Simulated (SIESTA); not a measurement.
**AlRh: 7 runs along one coordinate**

System: AlRh (Pm-3m, 2 atoms in the cell).
Method: Kohn-Sham DFT of a periodic cell, PBEsol, PseudoDojo 0.4 standard, converted to PSML, no spin polarisation (SIESTA 5.4.2).

The 7 runs differ only in the geometry, by an even scaling of the cell at fixed fractional positions. The structure derives from a Materials Project entry.

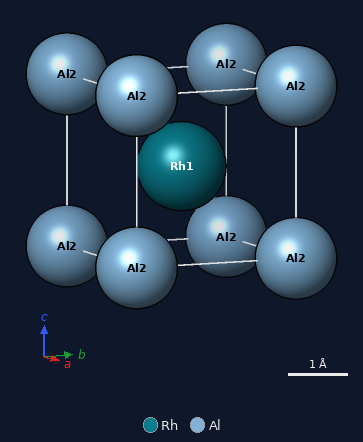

Figure 1. The structure of run 4 (spheres-only view of the cell of the calculation, seen slightly off an axis; atoms are numbered from 1 in the order of the input). An atom can appear more than once, as a periodic image.

### Input of run 4
```
SystemName                      AlRh
SystemLabel                     AlRh
NumberOfSpecies                 2
NumberOfAtoms                   2
%block ChemicalSpeciesLabel
  1  45 Rh
  2  13 Al
%endblock ChemicalSpeciesLabel

LatticeConstant                 1.0 Ang
%block LatticeVectors
     2.9773224700     0.0000000000     0.0000000000
     0.0000000000     2.9773224700     0.0000000000
     0.0000000000     0.0000000000     2.9773224700
%endblock LatticeVectors
AtomicCoordinatesFormat         Fractional
%block AtomicCoordinatesAndAtomicSpecies
     0.5000000000     0.5000000000     0.5000000000  1  Rh
     0.0000000000     0.0000000000     0.0000000000  2  Al
%endblock AtomicCoordinatesAndAtomicSpecies

%block kgrid.MonkhorstPack
    9   0   0  0.0
    0   9   0  0.0
    0   0   9  0.0
%endblock kgrid.MonkhorstPack
XC.Functional                   GGA
XC.Authors                      PBEsol
PAO.BasisSize                   DZP
PAO.EnergyShift                 0.003 Ry
Mesh.Cutoff                     800 Ry
OccupationFunction              FD
ElectronicTemperature           0.05 eV
MaxSCFIterations                120
SCF.MustConverge                false
SCF.Mixer.Method                Pulay
SCF.Mixer.Weight                0.25
SCF.Mixer.History               8
SCF.DM.Tolerance                5.0e-05
SCF.H.Tolerance                 1.0e-03 eV
WriteForces                     true
Charge.Mulliken                 end
Charge.Hirshfeld                end
Charge.Voronoi                  end
SaveRho                         true
SaveElectrostaticPotential      true
%block PAO.Basis
  Rh 5
  n=4 0 2
    2.902 0.000
  n=5 0 2
    8.361 0.000
  n=4 1 2
    3.313 0.000
  n=5 1 1
    8.361
  n=4 2 2
    5.613 0.000
%endblock PAO.Basis
```

Command:
```bash
siesta AlRh.fdf > AlRh.out 2>&1
```

Run 5 has the same physical settings and fractional positions; its lattice vectors (Å) are:
```
   2.997040    0.000000    0.000000
   0.000000    2.997040    0.000000
   0.000000    0.000000    2.997040
```

### Results, with one run withheld

```tsv
run	volume per atom (Å³)	free energy per atom, from the lowest run given (meV)	pressure (GPa)
1	12.404	35.35	15.22
2	12.668	15.08	9.56
3	12.932	3.60	4.52
4	13.196	0.00	−0.03
5	13.460	?	?
6	13.724	13.21	−7.70
7	13.988	28.62	−10.91
```

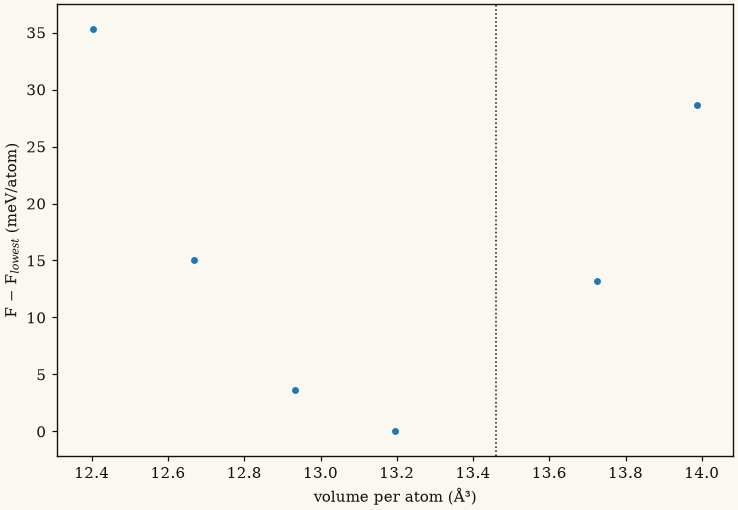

Figure 2. Free energy per atom of the runs given; the dotted line marks run 5.

Estimate the energy of run 5 from the others.

A cubic polynomial in V^(−2/3) (the Birch–Murnaghan form), fitted to the 6 runs given, misses them by under 0.01 meV per atom. With x = V^(−2/3) − 0.17965 Å⁻², it reads F = 0.19156 + 686.83 x + 6.1886e+05 x² + 9.0013e+05 x³ (meV per atom). At run 5 it gives 3.45 meV per atom, and the run itself gives 3.47. The slope of the fit gives a pressure −dF/dV of −4.08 GPa there, and the run prints −4.07 GPa. The fit has its minimum at 13.194 Å³ per atom, where V d²F/dV² gives 214 GPa: the bulk modulus at this level, since symmetry fixes the shape and the positions.

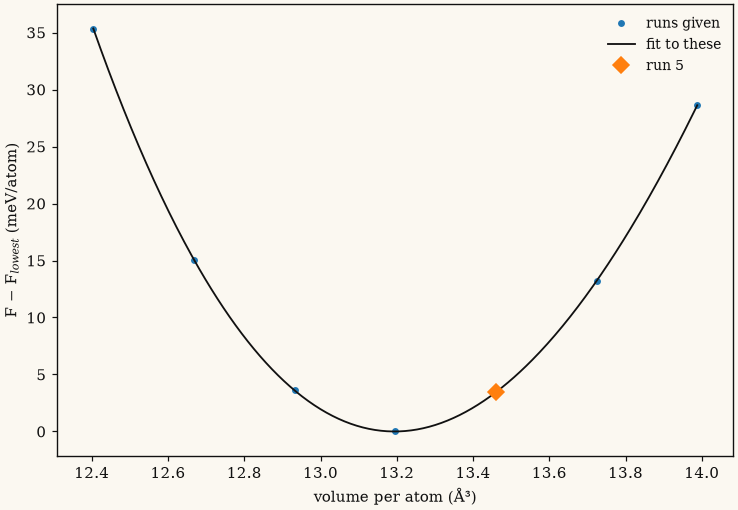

Figure 3. The fit and the withheld run.

### Some lines of the output (run 5)
```
[...]
outcell: Cell volume (Ang**3)        :     26.9202
stepf: Fermi-Dirac step function
siesta: Etot    =     -3250.013641
siesta: FreeEng =     -3250.016258
        iscf     Eharris(eV)        E_KS(eV)     FreeEng(eV)     dDmax    Ef(eV) dHmax(eV)
siesta: E_KS(eV) =            -3254.5810
siesta: E_KS - E_eggbox =     -3254.5810
siesta: Etot    =     -3254.580999
siesta: FreeEng =     -3254.583524
siesta:         Fermi =      -5.766285
siesta: Cell volume =         26.920170 Ang**3
    Orbital volume contribution        =           3.107774 eV
```

Notes: Points of doubt noted for this run: mulliken charges of long orbitals. With a small basis of atomic orbitals these values can differ much from converged plane-wave results.

Run times: 7 timed runs behind this (PBEsol single point; inputs of 2 atoms) took 2.4 to 3.2 min of wall time each (median 3.1 min), on one thread of Intel Xeon Platinum 8259CL (Skylake/Cascade Lake). The hosts were shared, so the times are rough.
